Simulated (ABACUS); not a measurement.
## Electronic-structure run of BP (part 1 of 2)

- system: BP (F-43m, 2 atoms in the cell)
- method: Kohn-Sham DFT of a periodic cell, PBE, PseudoDojo NC SR 0.5 PBE standard, no spin polarisation (ABACUS 3.10.1)

The structure derives from an entry of the Crystallography Open Database.

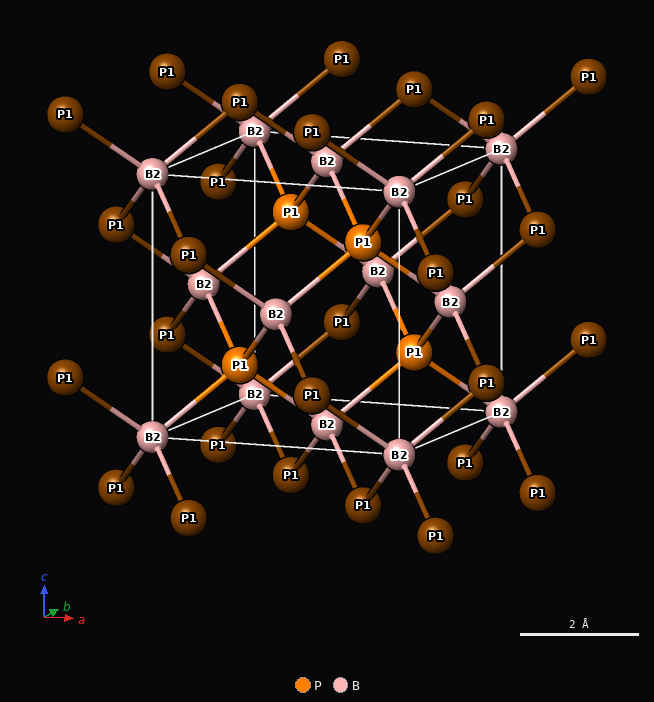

**Figure 1.** The input geometry (ball-and-stick view of the cell 4 times as large as that of the calculation, set on its symmetry axes, seen slightly off an axis; neighbours outside the cell are drawn fainter; atoms are numbered from 1 in the order of the input).

**Key numbers**

- outcome: converged
- space group (tolerance 0.01 Å): F-43m (216)
- electrons treated: 8
- free energy: −269.0880 eV
- Fermi energy of the self-consistent step: 9.844 eV
- gap on the k-point mesh: 1.33 eV
- pressure: 3.98 GPa
- largest force (length of the vector): under 0.001 eV/Å
- hardware: 4 threads of AMD EPYC (Zen 4), 16 GiB of memory available, shared host

**Notes**

Points of doubt noted for this run: home made orbitals.

**Input**
```
INPUT_PARAMETERS
suffix              BP
calculation         scf
basis_type          lcao
pseudo_dir          ./
orbital_dir         ./
symmetry            1
dft_functional      pbe
ecutwfc             100
pseudo_rcut         10
nspin               1
nbands              14
ks_solver           genelpa
smearing_method     fd
smearing_sigma      0.00367493
scf_thr             1e-07
scf_nmax            100
mixing_type         broyden
mixing_beta         0.7
cal_force           1
cal_stress          1
out_mul             1
out_chg             1
```

**File STRU**
```
ATOMIC_SPECIES
P 30.9738 P.upf
B 10.8100 B.upf

NUMERICAL_ORBITAL
P_confined-atom_7au_2s2p1d.orb
B_confined-atom_7au_2s2p1d.orb

LATTICE_CONSTANT
1.8897261246

LATTICE_VECTORS
0.0000000000 2.2690000000 2.2690000000
2.2690000000 0.0000000000 2.2690000000
2.2690000000 2.2690000000 0.0000000000

ATOMIC_POSITIONS
Direct

P
0.0
1
0.7500000000 0.7500000000 0.7500000000 1 1 1

B
0.0
1
0.0000000000 0.0000000000 0.0000000000 1 1 1
```

**File KPT**
```
K_POINTS
0
Gamma
9 9 9 0 0 0
```

Run as:
```bash
OMP_NUM_THREADS=1 mpirun -np 4 abacus > log
```

**Log**
```
ABACUS v3.10.1

               Atomic-orbital Based Ab-initio Computation at UStc

 ------------------------------------------------------------------------------------

 READING GENERAL INFORMATION
                           global_out_dir = OUT.BP/
                           global_in_card = INPUT
                               pseudo_dir = ./
                              orbital_dir = ./
                                    DSIZE = 4
                                    GSIZE = 1

 READING UNITCELL INFORMATION
                                    ntype = 2
                  lattice constant (Bohr) = 1.88973
              lattice constant (Angstrom) = 1

 READING ATOM TYPE 1
                               atom label = P
                      L=0, number of zeta = 2
                      L=1, number of zeta = 2
                      L=2, number of zeta = 1
             number of atom for this type = 1

 READING ATOM TYPE 2
                               atom label = B
                      L=0, number of zeta = 2
                      L=1, number of zeta = 2
                      L=2, number of zeta = 1
             number of atom for this type = 1

                        TOTAL ATOM NUMBER = 2
DIRECT COORDINATES
    atom                   x                   y                   z     mag                  vx                  vy                  vz
taud_P1            0.7500000000        0.7500000000        0.7500000000  0.0000        0.0000000000        0.0000000000        0.0000000000
taud_B1            0.0000000000        0.0000000000        0.0000000000  0.0000        0.0000000000        0.0000000000        0.0000000000

                          Volume (Bohr^3) = 157.663
                             Volume (A^3) = 23.3632

 Lattice vectors: (Cartesian coordinate: in unit of a_0)
                   +0              +2.269              +2.269
               +2.269                  +0              +2.269
               +2.269              +2.269                  +0
 Reciprocal vectors: (Cartesian coordinate: in unit of 2 pi/a_0)
            -0.220361           +0.220361           +0.220361
            +0.220361           -0.220361           +0.220361
            +0.220361           +0.220361           -0.220361
 The esolver type has been set to : ksdft_lcao

                PAO radial cut off (Bohr) = 10

 Read in pseudopotential file is P.upf
                     pseudopotential type = NC
          exchange-correlation functional = PBE
                 nonlocal core correction = 1
                        valence electrons = 5
                                     lmax = 2
                           number of zeta = 2
                     number of projectors = 6
                           L of projector = 0
                           L of projector = 0
                           L of projector = 1
                           L of projector = 1
                           L of projector = 2
                           L of projector = 2
                PAO radial cut off (Bohr) = 10

 Read in pseudopotential file is B.upf
                     pseudopotential type = NC
          exchange-correlation functional = PBE
                 nonlocal core correction = 1
                        valence electrons = 3
                                     lmax = 1
                           number of zeta = 2
                     number of projectors = 4
                           L of projector = 0
                           L of projector = 0
                           L of projector = 1
                           L of projector = 1
     initial pseudo atomic orbital number = 8

 SETUP THE ELECTRONS NUMBER
             electron number of element P = 5
       total electron number of element P = 5
             electron number of element B = 3
       total electron number of element B = 3
            AUTOSET number of electrons:  = 8
                           occupied bands = 4
                                   NLOCAL = 26
                                   NBANDS = 14
                                   NBANDS = 14
                                   NLOCAL = 26

 SETUP THE PLANE WAVE BASIS
 energy cutoff for charge/potential (unit:Ry) = 400
            fft grid for charge/potential = [ 40, 40, 40 ]
                        fft grid division = [ 5, 5, 5 ]
        big fft grid for charge/potential = [ 8, 8, 8 ]
                                     nbxx = 128
                                     nrxx = 16000

 SETUP PLANE WAVES FOR CHARGE/POTENTIAL
                    number of plane waves = 21331
                         number of sticks = 1027

 PARALLEL PW FOR CHARGE/POTENTIAL
     PROC   COLUMNS(POT)             PW
        1            257           5333
        2            256           5333
        3            257           5333
        4            257           5332
 --------------- sum -------------------
        4           1027          21331
                            number of |g| = 250
                                  max |g| = 36.128
                                  min |g| = 0.145677

----------- Double Check Mixing Parameters Begin ------------
mixing_type: broyden
mixing_beta: 0.7
mixing_gg0: 1
mixing_gg0_min: 0.1
mixing_ndim: 8
----------- Double Check Mixing Parameters End ------------

 LATTICE VECTORS: (CARTESIAN COORDINATE: IN UNIT OF A0)
                   +0              +2.269              +2.269
               +2.269                  +0              +2.269
               +2.269              +2.269                  +0
                       right hand lattice = 1
                                   NORM_A = 3.20885
                                   NORM_B = 3.20885
                                   NORM_C = 3.20885
                           ALPHA (DEGREE) = 60
                           BETA  (DEGREE) = 60
                           GAMMA (DEGREE) = 60

 The lattice vectors have been changed (STRU_SIMPLE.cif)

(for optimal symmetric configuration:)
                             BRAVAIS TYPE = 3
                     BRAVAIS LATTICE NAME = 03. Cubic F (face-centered)
                                    ibrav = 3
                                    IBRAV = 3
                                  BRAVAIS = FACE CENTERED CUBIC
                       LATTICE CONSTANT A = 4.538
Original cell was already a primitive cell.
                        ROTATION MATRICES = 48
              PURE POINT GROUP OPERATIONS = 24
                   SPACE GROUP OPERATIONS = 24
                                       C2 = 3
                                       C3 = 8
                                       C4 = 0
                                       C6 = 0
                                       S1 = 6
                                       S3 = 0
                                       S4 = 6
                                       S6 = 0
                              POINT GROUP = T_d
                                       C2 = 3
                                       C3 = 8
                                       C4 = 0
                                       C6 = 0
                                       S1 = 6
                                       S3 = 0
                                       S4 = 6
                                       S6 = 0
               POINT GROUP IN SPACE GROUP = T_d

 SETUP K-POINTS
                                    nspin = 1
                   Input type of k points = Monkhorst-Pack(Gamma)
                                   nkstot = 729
                       right hand lattice = 1
(for reciprocal lattice: )
                             BRAVAIS TYPE = 2
                     BRAVAIS LATTICE NAME = 02. Cubic I (body-centered)
                                    ibrav = 2
                       right hand lattice = 1
(for k-lattice: )
                             BRAVAIS TYPE = 2
                     BRAVAIS LATTICE NAME = 02. Cubic I (body-centered)
                                    ibrav = 2
                       right hand lattice = 1
                        ROTATION MATRICES = 48
                               nkstot_ibz = 35
K-POINTS REDUCTION ACCORDING TO SYMMETRY
     IBZ    DIRECT_X    DIRECT_Y    DIRECT_Z  WEIGHT  ibz2bz
       1  0.00000000  0.00000000  0.00000000  0.0014       0
       2  0.11111111  0.11111111  0.11111111  0.0110       1
       3  0.22222222  0.22222222  0.22222222  0.0110       2
       4  0.33333333  0.33333333  0.33333333  0.0110       3
       5  0.44444444  0.44444444  0.44444444  0.0110       4
       6  0.11111111  0.11111111  0.00000000  0.0082      10
       7  0.22222222  0.22222222  0.11111111  0.0329      11
       8  0.33333333  0.33333333  0.22222222  0.0329      12
       9  0.44444444  0.44444444  0.33333333  0.0329      13
      10 -0.44444444  0.44444444  0.44444444  0.0329      14
      11  0.44444444  0.33333333  0.33333333  0.0329      15
      12  0.22222222  0.22222222  0.33333333  0.0329      16
      13  0.22222222  0.11111111  0.11111111  0.0165      17
      14  0.22222222  0.22222222  0.00000000  0.0082      20
      15  0.33333333  0.11111111  0.33333333  0.0329      21
      16  0.44444444  0.44444444  0.22222222  0.0329      22
      17 -0.33333333  0.44444444  0.44444444  0.0329      23
      18 -0.44444444  0.33333333  0.33333333  0.0329      24
      19  0.44444444  0.22222222  0.22222222  0.0165      25
      20  0.33333333  0.33333333  0.00000000  0.0082      30
      21  0.44444444  0.44444444  0.11111111  0.0329      31
      22 -0.22222222  0.44444444  0.44444444  0.0329      32
      23 -0.33333333  0.33333333  0.33333333  0.0165      33
      24  0.44444444  0.44444444  0.00000000  0.0082      40
      25 -0.11111111  0.44444444  0.44444444  0.0165      41
      26  0.33333333  0.11111111  0.22222222  0.0329     102
      27  0.44444444  0.33333333  0.22222222  0.0658     103
      28 -0.44444444  0.44444444  0.33333333  0.0658     104
      29  0.44444444  0.33333333  0.11111111  0.0329     112
      30 -0.44444444  0.44444444  0.22222222  0.0658     113
[... 5 further k points ...]

                               nkstot now = 35
[... K-POINTS DIRECT COORDINATES: 35 rows ...]

           k-point number in this process = 35
       minimum distributed K point number = 35
[... stars of the k points ...]

[... K-POINTS CARTESIAN COORDINATES: 35 rows ...]

[... K-POINTS DIRECT COORDINATES: 35 rows ...]

 SETUP PLANE WAVES FOR WAVE FUNCTIONS
     energy cutoff for wavefunc (unit:Ry) = 100
              fft grid for wave functions = [ 40, 40, 40 ]
                    number of plane waves = 3695
                         number of sticks = 313

 PARALLEL PW FOR WAVE FUNCTIONS
     PROC   COLUMNS(POT)             PW
        1             78            923
        2             78            923
        3             78            924
        4             79            925
 --------------- sum -------------------
        4            313           3695

 SET NONLOCAL PSEUDOPOTENTIAL PROJECTORS
 SET NONLOCAL PSEUDOPOTENTIAL PROJECTORS
 max number of nonlocal projetors among all species is 6

 -------------------------------------------
 SELF-CONSISTENT
 -------------------------------------------

 SETUP SEARCHING RADIUS FOR PROGRAM TO SEARCH ADJACENT ATOMS
                  longest orb rcut (Bohr) = 7
   longest nonlocal projector rcut (Bohr) = 1.74
                     search radius (Bohr) = 17.5
              searching radius is (Bohr)) = 17.5
         searching radius unit is (Bohr)) = 1.89
                         PeriodicBoundary = 1
                        Radius(unit:lat0) = 9.25
                                   glayer = [ 5, 5, 5 ]
                             glayer_minus = [ 4, 4, 4 ]

Find the coordinate range of the input atom(unit:lat0).
                                  min_tau = [ -18.2, -18.2, -18.2 ]
                                  max_tau = [ 21.6, 21.6, 21.6 ]
                                BoxNumber = [ 9, 9, 9 ]
```
